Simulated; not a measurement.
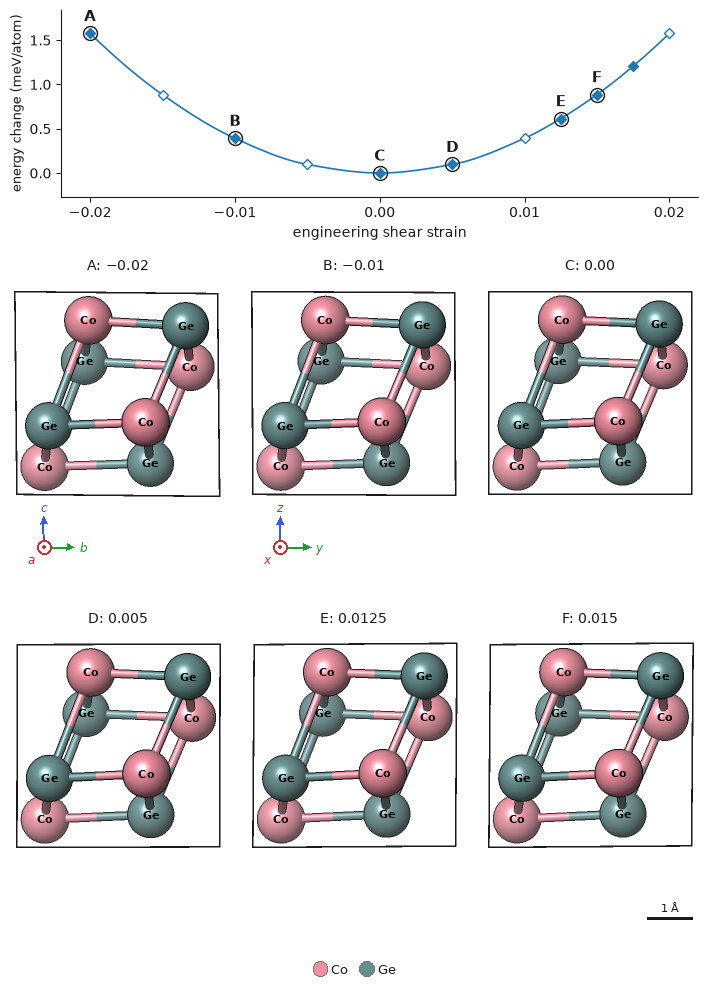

A scan of a crystal of CoGe (P2_13): the cell is strained in shear in the yz plane, with the atoms kept at their fractional coordinates. x, y and z are the Cartesian axes of the input. The lettered frames are marked on the plot. Hollow markers are points alike by symmetry, not computed again. Style: ball-and-stick. Shown: the cell of the calculation, along the a axis.

Theory: DFT PBEsol, scalar-relativistic, plane waves, PAW. (plane-wave cutoff 420 eV; k-point mesh 10 × 10 × 10; occupations gaussian; smearing width 0.15 eV; no spin polarisation). Energies (free energies at the smearing named) are counted from the relaxed crystal.

> Describe the profile.

Of the computed points the lowest is at the strain 0.00, 0.00 meV/atom. The end points stand at 1.58 meV/atom (−0.02) and 1.58 meV/atom (0.02). The curvature at zero strain, (1/V) d²E/dε², is about 110 GPa; it is C₄₄ with clamped ions. The distortion takes the space group from P2_13 to P2_1. At the strain −0.02 the cell of the drawing goes α 90.0° → 91.1°.

The computed points:

| engineering shear strain | energy change (meV/atom) |
| --- | --- |
| −0.0200 | 1.58 |
| −0.0150 | 0.88 |
| −0.0100 | 0.39 |
| −0.0050 | 0.10 |
| 0.0000 | 0.00 |
| 0.0050 | 0.10 |
| 0.0100 | 0.39 |
| 0.0125 | 0.61 |
| 0.0150 | 0.88 |
| 0.0175 | 1.21 |
| 0.0200 | 1.58 |

Points that are alike by symmetry were computed once.

Limits of the set-up: an element that often carries a moment was run without spin polarisation.

Timing: 7 of the runs behind this (PBEsol single point; inputs of 8 atoms) took 29 to 65 s of wall time each (median 46 s), on 2 threads of Arm Neoverse V1 or Intel Xeon 6975P-C (Granite Rapids). Launch command: `dft run input.yaml --threads 2 --pin off --max-ram 5120MiB --backend cpu --events-out ev --progress --plain --runs-dir out`. The hosts were shared with other jobs. The program was a development build.
